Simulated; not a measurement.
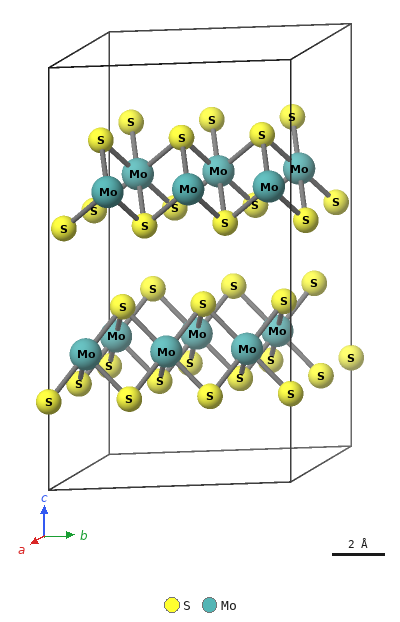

The input geometry (ball-and-stick view of the 2 × 3 repeat of the cell, with the vacuum cut short, seen slightly off an axis). An atom can appear more than once, as a periodic image.

MoS$_{2}$: single-point calculation

MoS$_{2}$ (slab, 6 atoms in the cell), computed with DFT PBE+D3(BJ), scalar-relativistic, plane waves, PAW, PAW set soft_1, no spin polarisation.

The structure derives from an entry of the Crystallography Open Database.

**Output**
```
Engine: dft, aarch64-unknown-linux-gnu
Pseudopotentials: kind: paw
Pseudopotential: S, paw, valence charge 6, recommended cutoff 420 eV (normal), [file]
Pseudopotential: Mo, paw, valence charge 14, recommended cutoff 420 eV (normal), [file]
Functional definition: PBE
  parameter kappa = 0.804
  parameter beta = 0.06672455060314922
  exchange = pbe_x(kappa = kappa, mu = beta*pi^2/3)
  correlation = pbe_c(beta = beta)
Crystal: 6 atoms, lattice volume = 203.700 Å³
Basis set: ecut = 420 eV, 3957 PW (Γ), exchange–correlation on 48×48×324 points (8 copies of the dense FFT grid, shifted against one another)
Bands: 32, of which v1, the nominal top of the filled ones, is band 26 counted from 1 (25 counted from 0)
Symmetry: 2 space group operations
Space group: Cm (ITA 8), of the structure as read, at distance tolerance 5.9e-5 Å
k-points: 43 of 144 (time reversal used)
Non-local potential: S, projectors of the file, l = 0: 2, l = 1: 2, l = 2: 1
Non-local potential: Mo, projectors of the file, l = 0: 3, l = 1: 2, l = 2: 2, l = 3: 1
PAW form: soft (Blöchl's): semilocal exchange-correlation on the pseudo side does not see the compensation charge
PAW one-centre angular grid: S, 110 points (default); XC on 64 Gauss nodes
PAW one-centre angular grid: Mo, 590 points (default); XC on 64 Gauss nodes
Initial density: superposition of atomic densities (neutral atoms: chi_scale 0, normalization atom)
Initial wavefunctions: pseudopotential atomic-orbital guess
Functional: x = pbe(κ = 0.804, μ = 0.2195149727645171), c = pbe(β = 0.06672455060314922)
SCF iter   1: F=—  HF=-13529.218648 eV  |F-HF|=—  |Δ(HF+E_count)|=         —  Δρ=6.58e-2  dr2=1.50e1  ethr=3.10e-3  p=-0.000 e·Å  D=-1.12e-6 V/Å  ΔV_dip=0.00 eV  dr2_dipole=4.36e-5  V_vac-E_F(+/−)=5.44/5.44 eV  ⟨swp⟩=9.9  Hψ=8359  notcnv=0
efield: sawtooth ramp at fractional position 0.8712 (placed from the atoms, in the widest stretch of the axis that holds none; the zero of the levels goes with the place), width 0.0400; the density the first Hamiltonian is built on has a dipole p = -0.000 e·Å; the dipole correction subtracts the counter field D = -1.12e-6 V/Å, which shifts the + side's vacuum level by +0.00 eV against the − side's; the planar-averaged density in the ramp window peaks in size at 1.6e-6 e/Å³
preconditioner: auto → LDOS  [metal: Δε(μ)=0.072 eV  Ē_g=8.294 eV  σ=0.100 eV  W_gap=0.38  n_scr=16 (ndim 8)  ℏωp=15.6 eV  f_vac=0.450  D(μ)=3.16/eV (n_scr^D=12)  β→1.0]
SCF iter   2: F=—  HF=-13526.942943 eV  |F-HF|=—  |Δ(HF+E_count)|=    2.28e0  Δρ=3.92e-2  dr2=3.36e0  ethr=3.10e-3  p=0.000 e·Å  D=4.44e-4 V/Å  ΔV_dip=-0.01 eV  dr2_dipole=5.26e-4  V_vac-E_F(+/−)=4.73/4.74 eV  ⟨swp⟩=3.7  Hψ=3890  notcnv=0  defer=49
SCF iter   3: F=—  HF=-13526.219329 eV  |F-HF|=—  |Δ(HF+E_count)|=   7.24e-1  Δρ=9.44e-3  dr2=2.45e-1  ethr=3.10e-3  p=-0.000 e·Å  D=-3.64e-4 V/Å  ΔV_dip=0.01 eV  dr2_dipole=1.59e-4  V_vac-E_F(+/−)=5.20/5.19 eV  ⟨swp⟩=3.0  Hψ=3204  notcnv=0  defer=41
SCF iter   4: F=—  HF=-13526.157768 eV  |F-HF|=—  |Δ(HF+E_count)|=   6.16e-2  Δρ=1.23e-3  dr2=2.60e-3  ethr=4.71e-4  p=-0.000 e·Å  D=-1.05e-4 V/Å  ΔV_dip=0.00 eV  dr2_dipole=8.13e-6  V_vac-E_F(+/−)=5.12/5.12 eV  ⟨swp⟩=2.9  Hψ=3171  notcnv=0  defer=41
SCF iter   5: F=—  HF=-13526.158827 eV  |F-HF|=—  |Δ(HF+E_count)|=   1.06e-3  Δρ=2.29e-4  dr2=7.63e-5  ethr=5.00e-6  p=0.000 e·Å  D=1.29e-4 V/Å  ΔV_dip=-0.00 eV  dr2_dipole=7.27e-7  V_vac-E_F(+/−)=5.10/5.10 eV  ⟨swp⟩=2.1  Hψ=2452  notcnv=0  defer=41
SCF iter   6: F=—  HF=-13526.158817 eV  |F-HF|=—  |Δ(HF+E_count)|=   9.73e-6  Δρ=7.42e-5  dr2=1.53e-5  ethr=1.47e-7  p=0.000 e·Å  D=3.46e-5 V/Å  ΔV_dip=-0.00 eV  dr2_dipole=4.69e-8  V_vac-E_F(+/−)=5.10/5.10 eV  ⟨swp⟩=3.2  Hψ=2912  notcnv=0  defer=41
SCF iter   7: F=—  HF=-13526.158817 eV  |F-HF|=—  |Δ(HF+E_count)|=   4.61e-7  Δρ=1.76e-5  dr2=6.36e-7  ethr=2.94e-8  p=0.000 e·Å  D=1.01e-4 V/Å  ΔV_dip=-0.00 eV  dr2_dipole=5.61e-9  V_vac-E_F(+/−)=5.10/5.10 eV  ⟨swp⟩=2.2  Hψ=2423  notcnv=0  defer=41
SCF iter   8: F=-13526.158817 eV  HF=-13526.158817 eV  |F-HF|=3.05e-8  |Δ(HF+E_count)|=   2.70e-7  Δρ=4.06e-6  dr2=3.76e-8  ethr=1.92e-10  p=0.000 e·Å  D=9.19e-5 V/Å  ΔV_dip=-0.00 eV  dr2_dipole=3.71e-9  V_vac-E_F(+/−)=5.10/5.10 eV  ⟨swp⟩=12.8  Hψ=8153  notcnv=0
SCF 1 converged in 8 iterations: F = -13526.158817 eV  dr2 = 3.76e-8
  greatest PAW one-centre occupation: 0.999 electrons in one spin orbital (limit 2), on the Mo atom at site 1 (counted from 0), in its partial waves of l = 0
SCF converged after 8 iterations
Free energy (F): -13526.158817 eV
Harris-Foulkes:  -13526.158817 eV  (|F-HF|=3.05e-8)
Internal energy: -13526.141733 eV  (E = F + TS)
E sigma→0 (E₀):  -13526.150275 eV
Entropy (-TS):   -0.017084 eV (-2.847 meV/atom)
Fermi energy:    3.422870 eV
Dipole field:    D = 0.000011 V/Å  (p = 0.000012 e·Å, saw-weighted, corrected)
Work function:   Φ+ = 5.1002 eV   Φ− = 5.1004 eV
Levels:          The Fermi level and band energies are counted from a zero that moves with the ramp; work functions are not
--- Per-component energies (eV) ---
  E_band       = -709.473896
  E_kinetic    = 1267.564542
  E_local      = -32473.672365  (includes V_loc(G=0)·N_el)
  E_nonlocal   = 434.395680
  E_hartree    = 15594.806436
  E_xc         = -707.928221
  E_vxc        = -770.180065  (∫ρ·V_xc dr)
  E_paw        = -8857.335246  (= ΣΔE_a)
  E_vpaw       = -357.194526  (= ΣTr[D̂ρ^β])
  E_aug_tail   = 0.000090  (compensation charges beyond the density's cutoff)
  E_efield     = 0.000000  (sawtooth field / dipole correction)
  E_vefield    = 0.000000  (∫n·V_field dr)
  E_ewald      = 11218.214759
  E_disp       = -2.187409  (pairwise vdW)
  E_smearing   = -0.017084  (= −TS)
  E_closure    = -0.000000  (closes the sum)
  Σ components = -13526.158817   (vs F -13526.158817, Δ=0.00e0)
--- Forces (eV/Å), atoms counted from 1 ---
  atom   1  S      0.00000000    -0.00120757     0.02710863
  atom   2  Mo     0.00000000    -0.01272113     0.04741723
  atom   3  S     -0.00000000    -0.04272766    -0.00613688
  atom   4  S     -0.00000000     0.03781129     0.00411047
  atom   5  Mo    -0.00000000     0.02284089    -0.04470853
  atom   6  S      0.00000000    -0.00399299    -0.02784033
  max |Σ_I F_I| component: 4.94e-5 eV/Å
--- Band table (eV; the first three rows and the last of 43) ---
  k-point 0: bands = ["-58.3337", "-58.3326", "-32.4160", "-32.4157", "-32.2636", "-32.2625", "-32.2620", "-32.2607", "-11.5886", "-11.4979", "-10.4930", "-10.3574", "-3.2663", "-2.8895", "-0.2647", "-0.2647", "-0.2618", "-0.2605", "-0.1091", "0.7203", "2.0987", "2.5888", "2.5895", "2.5901", "2.5913", "2.6692", "3.3784", "3.3878", "3.3985", "3.4073", "6.6426", "6.6568"]
  k-point 1: bands = ["-58.3307", "-58.3295", "-32.4103", "-32.4100", "-32.2927", "-32.2912", "-32.2692", "-32.2674", "-11.4751", "-11.3843", "-10.4488", "-10.3176", "-3.1212", "-2.7433", "-0.9045", "-0.6930", "-0.2006", "-0.1951", "0.4270", "1.0107", "1.8605", "1.9509", "2.2095", "2.2215", "2.2322", "2.6136", "3.5160", "3.6248", "3.7250", "3.7514", "6.2831", "6.3389"]
  k-point 2: bands = ["-58.3224", "-58.3213", "-32.3947", "-32.3945", "-32.3717", "-32.3700", "-32.2873", "-32.2855", "-11.1509", "-11.0603", "-10.3225", "-10.2039", "-2.7264", "-2.3502", "-1.5323", "-1.3076", "-0.0799", "-0.0704", "0.4178", "0.5157", "0.9981", "1.3955", "1.7470", "1.7653", "2.1347", "2.4245", "3.6436", "3.8711", "4.1138", "4.1487", "5.7790", "5.9526"]
  k-point 42: bands = ["-58.2884", "-58.2873", "-32.6056", "-32.6038", "-32.4449", "-32.4433", "-32.3298", "-32.3295", "-9.6583", "-9.5796", "-9.4893", "-9.4229", "-2.6228", "-2.5654", "-2.1990", "-2.1037", "-1.1626", "-0.9268", "-0.8399", "-0.8063", "-0.6741", "-0.3798", "0.2712", "0.4017", "3.2897", "3.4143", "3.4736", "3.6274", "5.2200", "5.2831", "5.5429", "5.7726"]
```

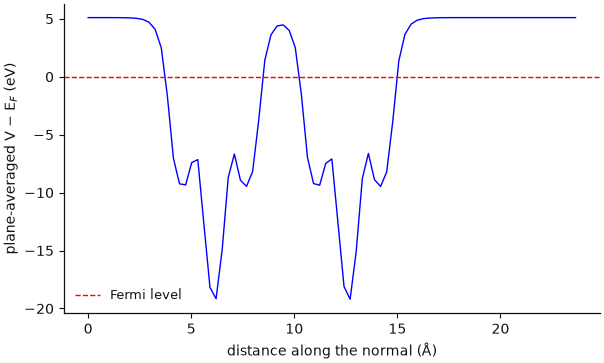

Plane average of the electrostatic potential energy of an electron across the cell, from the Fermi level. The vacuum level lies 5.10 eV above the Fermi level.

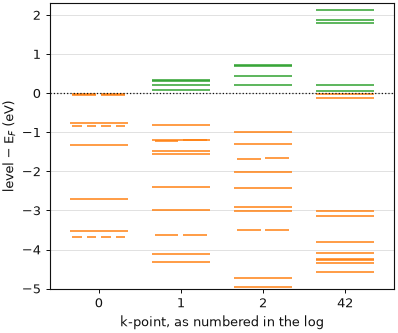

Kohn–Sham levels near the Fermi level (dotted) at the few k-points that the log prints; levels within 0.02 eV of each other stand side by side. The system is metallic on the full mesh.

This output came from the following input.

**Input file**
```yaml
crystal:
  lattice:
    - [3.134659253, 0.0, 0.0]
    - [-1.5673296265, 2.7146945453, 0.0]
    - [0.0, 0.0, 23.9375766492]
  atoms:
    - { symbol: S, position: [0.0, 0.0, 0.1879889542] }
    - { symbol: Mo, position: [0.6666666667, 0.3333333333, 0.2552219154] }
    - { symbol: S, position: [0.3333333333, 0.6666666667, 0.3224548766] }
    - { symbol: S, position: [0.5, 1.0, 0.4598956898] }
    - { symbol: Mo, position: [-0.1666666667, 0.6666666667, 0.527128651] }
    - { symbol: S, position: [0.1666666667, 0.3333333333, 0.5943616122] }
basis:
  ecutwfc: 420
kpoints:
  mp_grid: { grid: [12, 12, 1] }
hamiltonian:
  xc: pbe
  pseudopotentials: { kind: paw, paw: { folder: soft_1 } }
  dispersion: d3bj
scf:
  occupations: { method: gaussian, width: 0.1 }
output:
  forces: true
  eigenvalues: true
efield:
  axis: 3
  dipole_correction: true
  ramp_width: 0.04
```

Command:
```bash
dft run input.yaml --threads 1 --pin off --max-ram 3072MiB --backend cpu --events-out ev --progress --plain --runs-dir out
```

**Summary**

```csv
quantity,value
outcome,converged
electrons treated,52
free energy,−13526.1588 eV
"work function, top face",5.10 eV
"work function, bottom face",5.10 eV
Fermi energy,3.423 eV
gap on the k-point mesh,none (metallic)
work function (upper face),5.10 eV
largest force (length of the vector),0.050 eV/Å
hardware,"1 thread of Arm Neoverse V1, 24 GiB of memory available, shared host"
wall time,26 s
peak memory,0.49 GiB
```
